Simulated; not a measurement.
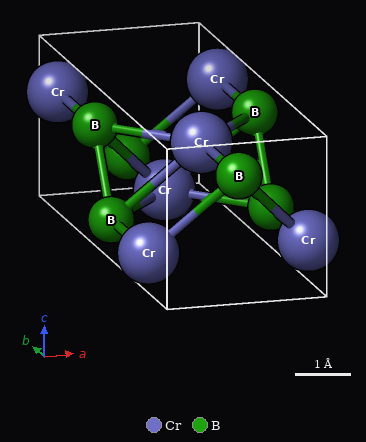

**Figure 1.** The structure as given in the input (ball-and-stick view of the cell of the calculation, seen slightly off an axis). An atom can appear more than once, as a periodic image.

## Geometry relaxation of CrB

The run: geometry relaxation of CrB (Cmcm, 8 atoms in the cell). Method and program: DFT PBE, scalar-relativistic, plane waves, PAW, no spin polarisation.

The structure derives from an entry of the Crystallography Open Database. It belongs to a series of runs on one base structure; here: equal strain along all axes, cell held, atoms relaxed: +4.0 %.

What the program printed
```
Warning: output.stress: scf.convergence.dr2_threshold = 6.4e-8 eV (the default of a walk held to its f_tol) is looser than the 8e-10 eV advised for a printed stress (1e-10 eV for each atom of the cell: 8). What an SCF threshold leaves in a stress goes as its square root, and in the free energy as the threshold itself, and one threshold admits the most on a small cell: of the crystals measured, under no hybrid functional and no lock of the moments, on runs that ended without the residual-converged pass, on stresses that held no estimate of that error, the worst erred by over 100 MPa in a component at 1e-7 eV an atom and by under 5 at 1e-10. Every solve of this run answers to scf.convergence.dr2_threshold, and the tensor of one is reported: a single SCF on the reported geometry and on this run's grids (its basis.xc_grid and basis.ecutrho_ratio typed), with scf.convergence.dr2_threshold at 8e-10 eV or tighter, prints it and tightens no other solve. Else set scf.convergence.dr2_threshold to 8e-10 eV or tighter. The threshold is an SCF's pass mark: one that does not reach it within its budget of iterations ends unconverged, or closes short of it on a stop that the run arms, and scf.convergence.dr2_threshold's page says what that costs each kind of run
Engine: dft, aarch64-unknown-linux-gnu
Pseudopotentials: kind: paw
Pseudopotential: Cr, paw, valence charge 14, recommended cutoff 420 eV (normal), Cr.paw
Pseudopotential: B, paw, valence charge 3, recommended cutoff 420 eV (normal), B.paw
Functional definition: PBE
  parameter kappa = 0.804
  parameter beta = 0.06672455060314922
  exchange = pbe_x(kappa = kappa, mu = beta*pi^2/3)
  correlation = pbe_c(beta = beta)
Crystal: 8 atoms, lattice volume = 75.134 Å³
Basis set: ecut = 420 eV, 1451 PW (Γ), exchange–correlation on 48×120×48 points (8 copies of the dense FFT grid, shifted against one another)
Bands: 42, of which v1, the nominal top of the filled ones, is band 34 counted from 1 (33 counted from 0)
Symmetry: 16 space group operations
Space group: Cmcm (ITA 63), of the structure as read, at distance tolerance 4.2e-5 Å
k-points: 196 of 864
Non-local potential: Cr, projectors of the file, l = 0: 3, l = 1: 2, l = 2: 3, l = 3: 1
Non-local potential: B, projectors of the file, l = 0: 2, l = 1: 2, l = 2: 1
PAW form: soft (Blöchl's): semilocal exchange-correlation on the pseudo side does not see the compensation charge
PAW one-centre angular grid: Cr, 590 points (default); XC on 64 Gauss nodes
PAW one-centre angular grid: B, 110 points (default); XC on 64 Gauss nodes
Initial density: superposition of atomic densities (neutral atoms: chi_scale 0, normalization atom), corrected by the library's trained network
Initial wavefunctions: pseudopotential atomic-orbital guess
Functional: x = pbe(κ = 0.804, μ = 0.2195149727645171), c = pbe(β = 0.06672455060314922)
SCF iter   1: F=—  HF=-14138.080969 eV  |F-HF|=—  |Δ(HF+E_count)|=         —  Δρ=4.97e-3  dr2=6.96e-3  ethr=1.77e-3  ⟨swp⟩=5.4  Hψ=27807  notcnv=0
preconditioner: auto → Kerker (q_TF=auto, 2.683 Å⁻¹)  [metal: Δε(μ)=0.002 eV  Ē_g=4.945 eV  σ=0.100 eV  W_gap=0.01  n_scr=26 (ndim 8)  ℏωp=25.7 eV  f_vac=0.000  D(μ)=6.54/eV (n_scr^D=74)]
SCF iter   2: F=—  HF=-14138.079234 eV  |F-HF|=—  |Δ(HF+E_count)|=   1.74e-3  Δρ=2.01e-3  dr2=1.30e-3  ethr=1.02e-5  ⟨swp⟩=1.9  Hψ=11276  notcnv=0
SCF iter   3: F=—  HF=-14138.079447 eV  |F-HF|=—  |Δ(HF+E_count)|=   2.13e-4  Δρ=5.85e-4  dr2=1.61e-4  ethr=1.92e-6  ⟨swp⟩=2.4  Hψ=12529  notcnv=0
SCF iter   4: F=—  HF=-14138.079462 eV  |F-HF|=—  |Δ(HF+E_count)|=   1.47e-5  Δρ=1.01e-4  dr2=7.15e-6  ethr=2.37e-7  ⟨swp⟩=2.0  Hψ=11224  notcnv=0
SCF iter   5: F=—  HF=-14138.079461 eV  |F-HF|=—  |Δ(HF+E_count)|=   8.63e-7  Δρ=5.18e-5  dr2=2.17e-6  ethr=1.05e-8  ⟨swp⟩=2.9  Hψ=15091  notcnv=0
SCF iter   6: F=-14138.079460 eV  HF=-14138.079460 eV  |F-HF|=5.82e-8  |Δ(HF+E_count)|=   4.50e-7  Δρ=1.07e-5  dr2=9.65e-8  ethr=2.35e-9  ⟨swp⟩=6.4  Hψ=28473  notcnv=0
SCF 1 converged in 6 iterations: F = -14138.079460 eV  dr2 = 9.65e-8
  greatest PAW one-centre occupation: 1.000 electrons in one spin orbital (limit 2), on the Cr atom at site 3 (counted from 0), in its partial waves of l = 0
relax step   1: F+E_penalty+E_count = -14138.07946022 eV  Δ(F+E_penalty+E_count) = +0.000e0 eV  max|allowed force component| = 1.826e-1 eV/Å  Δτ_max = 0.0000 Å  (6 SCF iters, dr2 threshold 1.60e-6 eV, accepted)
Initial density: handed on by an earlier stage of this run
Initial wavefunctions: those handed on with the density
iter 1 solved again at ethr=3.04e-6 eV; its pass at ethr=3.10e-3 eV (dr2=2.06e-3 eV) is discarded
SCF iter   1: F=—  HF=-14138.084452 eV  |F-HF|=—  |Δ(HF+E_count)|=         —  Δρ=1.54e-3  dr2=1.98e-3  ethr=3.04e-6  ⟨swp⟩=1.6  Hψ=21580  notcnv=0  defer=154
preconditioner: auto → Kerker (q_TF=auto, 2.683 Å⁻¹)  [metal: Δε(μ)=0.007 eV  Ē_g=4.955 eV  σ=0.100 eV  W_gap=0.04  n_scr=26 (ndim 8)  ℏωp=25.7 eV  f_vac=0.000  D(μ)=6.53/eV (n_scr^D=74)]
SCF iter   2: F=—  HF=-14138.084060 eV  |F-HF|=—  |Δ(HF+E_count)|=   3.92e-4  Δρ=8.17e-4  dr2=7.02e-4  ethr=2.92e-6  ⟨swp⟩=1.5  Hψ=8750  notcnv=0  defer=154
SCF iter   3: F=—  HF=-14138.083862 eV  |F-HF|=—  |Δ(HF+E_count)|=   1.99e-4  Δρ=2.62e-4  dr2=8.57e-5  ethr=1.03e-6  ⟨swp⟩=2.0  Hψ=11350  notcnv=0  defer=154
SCF iter   4: F=—  HF=-14138.083841 eV  |F-HF|=—  |Δ(HF+E_count)|=   2.04e-5  Δρ=1.01e-4  dr2=9.26e-6  ethr=1.26e-7  ⟨swp⟩=2.0  Hψ=11379  notcnv=0  defer=154
iter 5 did not close the SCF: its close was put off for the readings that it lacked (scf_convergence_deferred on its scf_iter line)
SCF iter   5: F=-14138.083839 eV  HF=-14138.083839 eV  |F-HF|=4.00e-7  |Δ(HF+E_count)|=   2.27e-6  Δρ=2.30e-5  dr2=6.21e-7  ethr=1.36e-8  ⟨swp⟩=2.0  Hψ=10901  notcnv=0  defer=154
SCF iter   6: F=-14138.083839 eV  HF=-14138.083839 eV  |F-HF|=1.93e-8  |Δ(HF+E_count)|=   1.47e-7  Δρ=6.92e-6  dr2=2.92e-8  ethr=9.13e-10  ⟨swp⟩=4.8  Hψ=27331  notcnv=0
SCF 2 converged in 6 iterations: F = -14138.083839 eV  dr2 = 2.92e-8
relax step   2: F+E_penalty+E_count = -14138.08383898 eV  Δ(F+E_penalty+E_count) = -4.379e-3 eV  max|allowed force component| = 9.228e-2 eV/Å  Δτ_max = 0.0063 Å  (6 SCF iters, dr2 threshold 2.08e-6 eV, accepted)
SCF iter   1: F=—  HF=-14138.086297 eV  |F-HF|=—  |Δ(HF+E_count)|=         —  Δρ=1.48e-3  dr2=2.40e-3  ethr=2.96e-5  ⟨swp⟩=2.0  Hψ=15100  notcnv=0  defer=119
preconditioner: auto → Kerker (q_TF=auto, 2.683 Å⁻¹)  [metal: Δε(μ)=0.003 eV  Ē_g=4.959 eV  σ=0.100 eV  W_gap=0.02  n_scr=26 (ndim 8)  ℏωp=25.7 eV  f_vac=0.000  D(μ)=6.48/eV (n_scr^D=74)]
SCF iter   2: F=—  HF=-14138.085825 eV  |F-HF|=—  |Δ(HF+E_count)|=   4.72e-4  Δρ=8.06e-4  dr2=8.47e-4  ethr=3.53e-6  ⟨swp⟩=1.0  Hψ=9800  notcnv=0  defer=122
SCF iter   3: F=—  HF=-14138.085581 eV  |F-HF|=—  |Δ(HF+E_count)|=   2.44e-4  Δρ=2.78e-4  dr2=9.11e-5  ethr=1.25e-6  ⟨swp⟩=2.0  Hψ=11387  notcnv=0  defer=122
SCF iter   4: F=—  HF=-14138.085593 eV  |F-HF|=—  |Δ(HF+E_count)|=   1.22e-5  Δρ=9.09e-5  dr2=8.03e-6  ethr=1.34e-7  ⟨swp⟩=2.0  Hψ=11389  notcnv=0  defer=122
SCF iter   5: F=—  HF=-14138.085591 eV  |F-HF|=—  |Δ(HF+E_count)|=   1.90e-6  Δρ=2.26e-5  dr2=5.64e-7  ethr=1.18e-8  ⟨swp⟩=2.0  Hψ=10923  notcnv=0  defer=122
SCF iter   6: F=-14138.085591 eV  HF=-14138.085591 eV  |F-HF|=2.43e-8  |Δ(HF+E_count)|=   1.35e-7  Δρ=7.21e-6  dr2=3.58e-8  ethr=7.83e-10  ⟨swp⟩=6.8  Hψ=26221  notcnv=0
SCF 3 converged in 6 iterations: F = -14138.085591 eV  dr2 = 3.58e-8
relax step   3: F+E_penalty+E_count = -14138.08559069 eV  Δ(F+E_penalty+E_count) = -1.752e-3 eV  max|allowed force component| = 2.332e-2 eV/Å  Δτ_max = 0.0050 Å  (6 SCF iters, dr2 threshold 5.32e-7 eV, accepted)
SCF iter   1: F=—  HF=-14138.085678 eV  |F-HF|=—  |Δ(HF+E_count)|=         —  Δρ=3.03e-4  dr2=7.14e-5  ethr=3.40e-6  ⟨swp⟩=2.0  Hψ=14562  notcnv=0
preconditioner: auto → Kerker (q_TF=auto, 2.683 Å⁻¹)  [metal: Δε(μ)=0.003 eV  Ē_g=4.954 eV  σ=0.100 eV  W_gap=0.02  n_scr=26 (ndim 8)  ℏωp=25.7 eV  f_vac=0.000  D(μ)=6.50/eV (n_scr^D=74)]
SCF iter   2: F=—  HF=-14138.085703 eV  |F-HF|=—  |Δ(HF+E_count)|=   2.50e-5  Δρ=1.68e-4  dr2=2.28e-5  ethr=1.05e-7  ⟨swp⟩=1.1  Hψ=9834  notcnv=0
SCF iter   3: F=—  HF=-14138.085694 eV  |F-HF|=—  |Δ(HF+E_count)|=   8.82e-6  Δρ=3.67e-5  dr2=1.10e-6  ethr=3.36e-8  ⟨swp⟩=2.0  Hψ=11272  notcnv=0
SCF iter   4: F=—  HF=-14138.085694 eV  |F-HF|=—  |Δ(HF+E_count)|=   2.75e-7  Δρ=1.31e-5  dr2=1.10e-7  ethr=1.62e-9  ⟨swp⟩=2.0  Hψ=11522  notcnv=0
iter 5 did not close the SCF: its close was put off for the readings that it lacked (scf_convergence_deferred on its scf_iter line)
SCF iter   5: F=-14138.085694 eV  HF=-14138.085694 eV  |F-HF|=7.42e-10  |Δ(HF+E_count)|=   2.15e-8  Δρ=3.29e-6  dr2=4.53e-9  ethr=1.61e-10  ⟨swp⟩=2.0  Hψ=10947  notcnv=0
SCF iter   6: F=-14138.085694 eV  HF=-14138.085694 eV  |F-HF|=1.31e-10  |Δ(HF+E_count)|=  1.16e-10  Δρ=9.05e-7  dr2=3.51e-10  ethr=6.67e-12  ⟨swp⟩=3.8  Hψ=22555  notcnv=0
SCF 4 converged in 6 iterations: F = -14138.085694 eV  dr2 = 3.51e-10
relax step   4: F+E_penalty+E_count = -14138.08569410 eV  Δ(F+E_penalty+E_count) = -1.034e-4 eV  max|allowed force component| = 4.539e-4 eV/Å  Δτ_max = 0.0019 Å  (6 SCF iters, accepted)
```

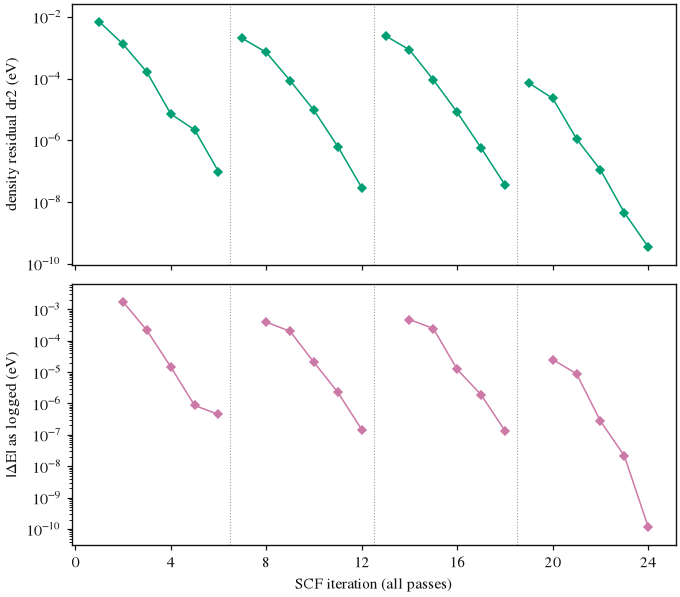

**Figure 2.** Convergence of the self-consistent field: density residual dr2 and size of the energy change against the SCF iteration. The dotted lines part the SCF passes of the relaxation: geometry steps, rejected trials and re-solves on a re-selected basis. The passes take 6, 6, 6 and 6 iterations.

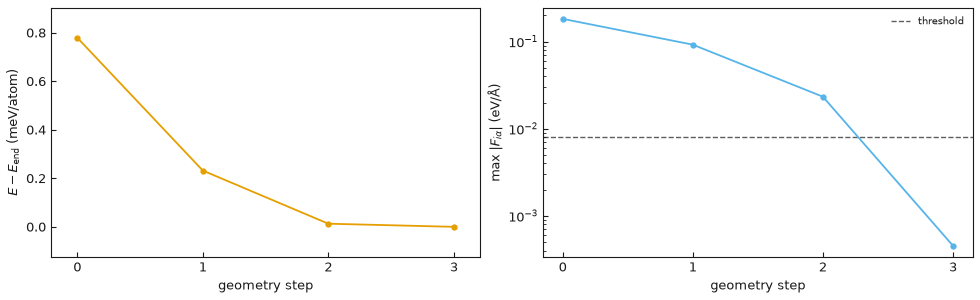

**Figure 3.** Progress of the relaxation, step by step (the first geometry is step 0 here and step 1 in the log). The largest moves, 0.010 Å, are those of Cr1, Cr2, Cr3 and Cr4. Largest moves by element: Cr 0.010 Å, B 0.009 Å. The cell stays as it was. Among the contacts that change: Cr1–B5 2.380 → 2.399 Å, Cr1–B7 2.278 → 2.263 Å, B5–B8 1.838 → 1.828 Å. The space group stays Cmcm (No. 63). The energy falls by 0.8 meV per atom in 3 geometry steps. Largest force component: 0.18 eV/Å at the start, 0.00045 eV/Å at the end. (Atoms are counted from 1 in the order of the input.)

```
SCF converged after 6 iterations
Free energy (F): -14138.085694 eV
Harris-Foulkes:  -14138.085694 eV  (|F-HF|=1.31e-10)
Internal energy: -14138.053208 eV  (E = F + TS)
E sigma→0 (E₀):  -14138.069451 eV
Entropy (-TS):   -0.032486 eV (-4.061 meV/atom)
Fermi energy:    15.894487 eV
--- Per-component energies (eV) ---
  E_band       = -680.357554
  E_kinetic    = 1556.436658
  E_local      = -5659.771679  (includes V_loc(G=0)·N_el)
  E_nonlocal   = 353.793611
  E_hartree    = 2447.879408
  E_xc         = -686.837935
  E_vxc        = -864.890042  (∫ρ·V_xc dr)
  E_paw        = -5090.218505  (= ΣΔE_a)
  E_vpaw       = -961.687255  (= ΣTr[D̂ρ^β])
  E_aug_tail   = 0.001505  (compensation charges beyond the density's cutoff)
  E_ewald      = -7059.336271
  E_smearing   = -0.032486  (= −TS)
  E_closure    = -0.000000  (closes the sum)
  Σ components = -14138.085694   (vs F -14138.085694, Δ=0.00e0)
--- Forces (eV/Å), atoms counted from 1 ---
  atom   1  Cr     0.00000000    -0.00022215     0.00000000
  atom   2  Cr    -0.00000000     0.00022215    -0.00000000
  atom   3  Cr     0.00000000    -0.00022215     0.00000000
  atom   4  Cr    -0.00000000     0.00022215    -0.00000000
  atom   5  B      0.00000000    -0.00045386    -0.00000000
  atom   6  B      0.00000000     0.00045386     0.00000000
  atom   7  B      0.00000000    -0.00045386    -0.00000000
  atom   8  B      0.00000000     0.00045386     0.00000000
  max |Σ_I F_I| component: 1.13e-17 eV/Å
--- Stress (GPa, compression-positive) ---
      -26.069958      -0.000000      -0.000000
       -0.000000     -27.880221      -0.000000
       -0.000000      -0.000000     -28.373564
  P = ⅓ Tr σ = -27.4412 GPa (-274.412 kbar)
--- Band table (eV; the first three rows and the last of 196) ---
  k-point 0: bands = ["-56.0997", "-56.0768", "-56.0547", "-56.0317", "-27.5610", "-27.4555", "-27.4384", "-27.4299", "-27.4259", "-27.4135", "-27.3889", "-27.3589", "-27.3428", "-27.3334", "-27.2929", "-27.2731", "3.2834", "4.0939", "7.6675", "9.3845", "12.2389", "12.5845", "12.6951", "12.8039", "12.8568", "12.8643", "12.9767", "13.0387", "13.9811", "14.3348", "15.2538", "15.3942", "15.7093", "15.7291", "15.7812", "16.1609", "16.2116", "16.4084", "16.5119", "16.6556", "16.9231", "17.2213"]
  k-point 1: bands = ["-56.0980", "-56.0759", "-56.0546", "-56.0324", "-27.5558", "-27.4528", "-27.4491", "-27.4423", "-27.4289", "-27.4280", "-27.3701", "-27.3595", "-27.3349", "-27.3338", "-27.3014", "-27.2772", "3.3806", "4.1759", "7.7797", "9.4631", "12.0289", "12.0496", "12.2977", "12.7259", "12.8292", "13.0102", "13.0811", "13.3630", "14.2670", "14.4055", "15.0710", "15.2527", "15.7196", "15.7798", "15.7962", "16.0463", "16.0856", "16.1927", "16.4056", "16.6380", "16.9733", "17.7887"]
  k-point 2: bands = ["-56.0933", "-56.0735", "-56.0543", "-56.0344", "-27.5405", "-27.4859", "-27.4621", "-27.4525", "-27.4450", "-27.4228", "-27.3613", "-27.3451", "-27.3393", "-27.3250", "-27.3183", "-27.2893", "3.6691", "4.4200", "8.1080", "9.6616", "11.0249", "11.1036", "12.4624", "12.7469", "12.7763", "13.1137", "13.1982", "13.6608", "14.0672", "14.6286", "14.9106", "15.0398", "15.4786", "15.7111", "15.7730", "15.8781", "15.9638", "16.2682", "16.4099", "16.5488", "17.1064", "17.8596"]
  k-point 195: bands = ["-56.0512", "-56.0512", "-56.0512", "-56.0512", "-27.5411", "-27.5411", "-27.5411", "-27.5411", "-27.4318", "-27.4318", "-27.4318", "-27.4318", "-27.3482", "-27.3482", "-27.3482", "-27.3482", "7.5406", "7.5406", "7.5406", "7.5406", "11.3797", "11.3797", "11.3797", "11.3797", "12.1191", "12.1191", "12.1191", "12.1191", "13.8335", "13.8335", "13.8335", "13.8335", "16.7190", "16.7190", "16.7190", "16.7190", "16.8338", "16.8338", "16.8338", "16.8338", "18.5344", "18.5344"]
--- Relaxed structure (4 steps of the walk, 4 accepted, 0 SCFs on fresh bases) ---
  F+E_penalty+E_count = -14138.08569410 eV   max|allowed force component| = 4.539e-4 eV/Å
  atoms:
    - { symbol: Cr, position: [0.0, 0.14292289423853125, 0.25] }
    - { symbol: Cr, position: [0.5, 0.3570771057614688, 0.75] }
    - { symbol: Cr, position: [0.5, 0.6429228942385313, 0.25] }
    - { symbol: Cr, position: [0.0, 0.8570771057614686, 0.75] }
    - { symbol: B, position: [0.0, 0.43727513069287405, 0.25] }
    - { symbol: B, position: [0.5, 0.06272486930712591, 0.75] }
    - { symbol: B, position: [0.5, 0.937275130692874, 0.25] }
    - { symbol: B, position: [0.0, 0.5627248693071258, 0.75] }
```

Trajectory as extended XYZ (Å, eV, eV/Å), 4 frames, from step=1 to step=4
```
8
Lattice="3.0416 0.0000 0.0000 0.0000 8.1507 0.0000 0.0000 0.0000 3.0307" Properties=species:S:1:pos:R:3:forces:R:3 step=1 energy=-14138.07946
Cr    0.0000    1.1754    0.7577    0.0000  -0.1826   0.0000
Cr    1.5208    2.8999    2.2730    0.0000   0.1826   0.0000
Cr    1.5208    5.2507    0.7577    0.0000  -0.1826   0.0000
Cr    0.0000    6.9753    2.2730    0.0000   0.1826   0.0000
B     0.0000    3.5553    0.7577    0.0000   0.1354   0.0000
B     1.5208    0.5201    2.2730    0.0000  -0.1354   0.0000
B     1.5208    7.6306    0.7577    0.0000   0.1354   0.0000
B     0.0000    4.5954    2.2730    0.0000  -0.1354   0.0000
8
Lattice="3.0416 0.0000 0.0000 0.0000 8.1507 0.0000 0.0000 0.0000 3.0307" Properties=species:S:1:pos:R:3:forces:R:3 step=2 energy=-14138.08384
Cr    0.0000    1.1691    0.7577    0.0000  -0.0793   0.0000
Cr    1.5208    2.9062    2.2730    0.0000   0.0793   0.0000
Cr    1.5208    5.2445    0.7577    0.0000  -0.0793   0.0000
Cr    0.0000    6.9815    2.2730    0.0000   0.0793   0.0000
B     0.0000    3.5576    0.7577    0.0000   0.0923   0.0000
B     1.5208    0.5177    2.2730    0.0000  -0.0923   0.0000
B     1.5208    7.6330    0.7577    0.0000   0.0923   0.0000
B     0.0000    4.5930    2.2730    0.0000  -0.0923   0.0000
8
Lattice="3.0416 0.0000 0.0000 0.0000 8.1507 0.0000 0.0000 0.0000 3.0307" Properties=species:S:1:pos:R:3:forces:R:3 step=3 energy=-14138.08559
Cr    0.0000    1.1641    0.7577    0.0000   0.0093   0.0000
Cr    1.5208    2.9113    2.2730    0.0000  -0.0093   0.0000
Cr    1.5208    5.2394    0.7577    0.0000   0.0093   0.0000
Cr    0.0000    6.9866    2.2730    0.0000  -0.0093   0.0000
B     0.0000    3.5622    0.7577    0.0000   0.0233   0.0000
B     1.5208    0.5132    2.2730    0.0000  -0.0233   0.0000
B     1.5208    7.6375    0.7577    0.0000   0.0233   0.0000
B     0.0000    4.5885    2.2730    0.0000  -0.0233   0.0000
8
Lattice="3.0416 0.0000 0.0000 0.0000 8.1507 0.0000 0.0000 0.0000 3.0307" Properties=species:S:1:pos:R:3:forces:R:3 step=4 energy=-14138.08569
Cr    0.0000    1.1649    0.7577    0.0000  -0.0002   0.0000
Cr    1.5208    2.9104    2.2730    0.0000   0.0002   0.0000
Cr    1.5208    5.2403    0.7577    0.0000  -0.0002   0.0000
Cr    0.0000    6.9858    2.2730    0.0000   0.0002   0.0000
B     0.0000    3.5641    0.7577    0.0000  -0.0005   0.0000
B     1.5208    0.5112    2.2730    0.0000   0.0005   0.0000
B     1.5208    7.6394    0.7577    0.0000  -0.0005   0.0000
B     0.0000    4.5866    2.2730    0.0000   0.0005   0.0000
```

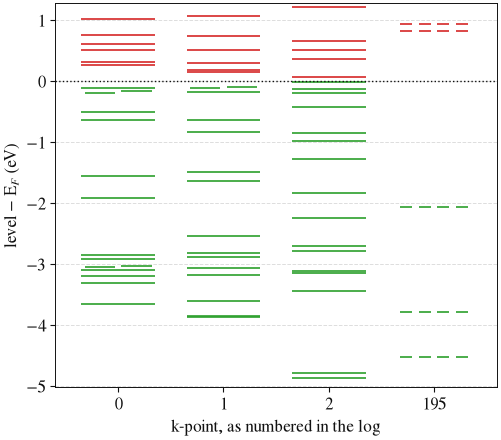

**Figure 4.** Kohn–Sham levels near the Fermi level (dotted) at the few k-points that the log prints; levels within 0.02 eV of each other stand side by side. The system is metallic on the full mesh.

The run was set up as follows.

Input
```yaml
crystal:
  lattice:
    - [3.0415970648, 0.0, 0.0]
    - [0.0, 8.1506677434, 0.0]
    - [0.0, 0.0, 3.0306926958]
  atoms:
    - { symbol: Cr, position: [0.0, 0.1442104023, 0.25] }
    - { symbol: Cr, position: [0.5, 0.3557895977, 0.75] }
    - { symbol: Cr, position: [0.5, 0.6442104023, 0.25] }
    - { symbol: Cr, position: [0.0, 0.8557895977, 0.75] }
    - { symbol: B, position: [0.0, 0.4361926465, 0.25] }
    - { symbol: B, position: [0.5, 0.0638073535, 0.75] }
    - { symbol: B, position: [0.5, 0.9361926465, 0.25] }
    - { symbol: B, position: [0.0, 0.5638073535, 0.75] }
basis:
  ecutwfc: 420
kpoints:
  mp_grid: { grid: [12, 6, 12] }
hamiltonian:
  xc: pbe
scf:
  occupations: { method: gaussian, width: 0.1 }
output:
  forces: true
  stress: true
  eigenvalues: true
relax:
  adjacent_minimum: "off"
  f_tol: 0.008
  max_steps: 40
```

Command:
```bash
dft run input.yaml --threads 1 --pin off --max-ram 2560MiB --backend cpu --events-out ev --progress --plain --runs-dir out
```

Results in brief

```tsv
quantity	value
outcome	converged
space group (tolerance 0.01 Å)	Cmcm (63)
electrons treated	68
free energy	−14138.0857 eV
Fermi energy	15.894 eV
gap on the k-point mesh	none (metallic)
pressure	−27.44 GPa
final volume	75.13 Å³
largest force (length of the vector) at the end	under 0.001 eV/Å
final cell	a = 3.042 Å, b = 8.151 Å, c = 3.031 Å, α = 90.00°, β = 90.00°, γ = 90.00°
hardware	1 thread of Arm Neoverse N1, 112 GiB of memory available, shared host
wall time	4.1 min
peak memory	0.68 GiB
```

Notes

Warnings of the run: the SCF threshold is looser than advised for the printed stress. The run has no spin polarisation, so a magnetic state may lie lower. The cell is under a tension of 27 GPa at this level, so it is not at its volume of zero pressure.
